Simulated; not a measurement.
TiCl3

Input file:

```
crystal:
  lattice:
    - [3.0605, 1.7669804989, 5.8333333333]
    - [-3.0605, 1.7669804989, 5.8333333333]
    - [0.0, -3.5339609977, 5.8333333333]
  atoms:
    - { symbol: Ti, position: [0.3333, 0.3333, 0.3333], spin: 1.0 }
    - { symbol: Ti, position: [0.6667, 0.6667, 0.6667], spin: -1.0 }
    - { symbol: Cl, position: [0.4123, 0.7457, 0.079] }
    - { symbol: Cl, position: [0.079, 0.4123, 0.7457] }
    - { symbol: Cl, position: [0.7457, 0.079, 0.4123] }
    - { symbol: Cl, position: [0.5877, 0.2543, 0.921] }
    - { symbol: Cl, position: [0.921, 0.5877, 0.2543] }
    - { symbol: Cl, position: [0.2543, 0.921, 0.5877] }
magnetization:
  spin_polarized: true
scf:
  occupations: { method: gaussian, width: 0.03 }
output:
  forces: true
  stress: true
  eigenvalues: true
  populations: true
  write_density: true
  write_potential: true
  elf: true
  volumetric_format: npy
kpoints:
  mp_grid: { grid: [9, 9, 9] }
hamiltonian:
  xc: pbe
  dispersion: d3bj
relax:
  cell: {}
  f_tol: 0.01
```

Command:

```sh
dft run input.yaml --threads 8 --pin off --max-ram 24576MiB --backend cpu --events-out ev --progress --plain --runs-dir out
```

Below, planes, directions and counts refer to the cell of the magnetic structure (a = 5.96 Å, b = 5.96 Å, c = 17.61 Å, α = 90.00°, β = 90.00°, γ = 120.00°).

The fields are those of the relaxed geometry.

Space group R-3; spin-polarised.

All numbers below come from an electronic-structure code, DFT PBE+D3(BJ), scalar-relativistic, plane waves, PAW.

Core electrons are frozen (PAW), and the valence fields are smoothed inside the atomic spheres.

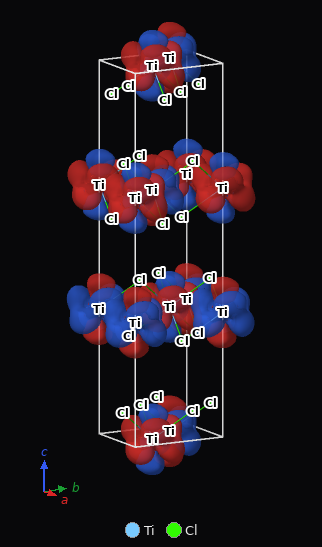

Figure 1. Isosurfaces of the spin density at +0.008 (red) and −0.008 e/Å³ (blue), seen slightly off an axis. Sticks mark near contacts.

### Where is the spin, and how is it ordered?

The spin density sits on Ti: +0.3 μB (×3) and −0.3 μB (×3) in one cell of 24 atoms: antiferromagnetic in this solution, which needn't be the ground state, with every nearest magnetic neighbour opposed. The cell of the calculation (8 atoms) carries 0.0 μB of net spin moment.

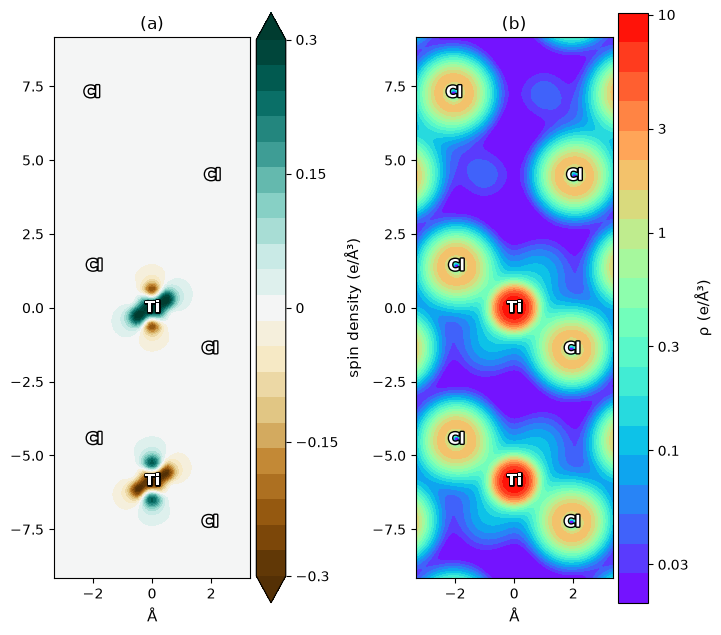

Figure 2. (a) spin density (up minus down); (b) valence pseudo-density on the (100) plane of the cell of the magnetic structure.

### What do the fields say about this system?

Atoms in the plane: Ti and Cl.
Ti–Cl (2.41 Å): ρ is about 0.44 e/Å³ halfway.
Between the atoms the lowest density in this plane is 0.006 e/Å³.

### Does the calculation make it a metal, or give it a gap?

It is gapless in this calculation (a metal or semimetal); semilocal functionals without U, or without the true magnetic order, often close the gap of such compounds.

Timing: the PBE+D3(BJ) cell relaxation behind this (8 atoms in its input) took 2.7 min on 8 threads of Intel Xeon 6975P-C (Granite Rapids), with a peak memory of 1.8 GiB. The host was shared with other jobs. The program was a development build.
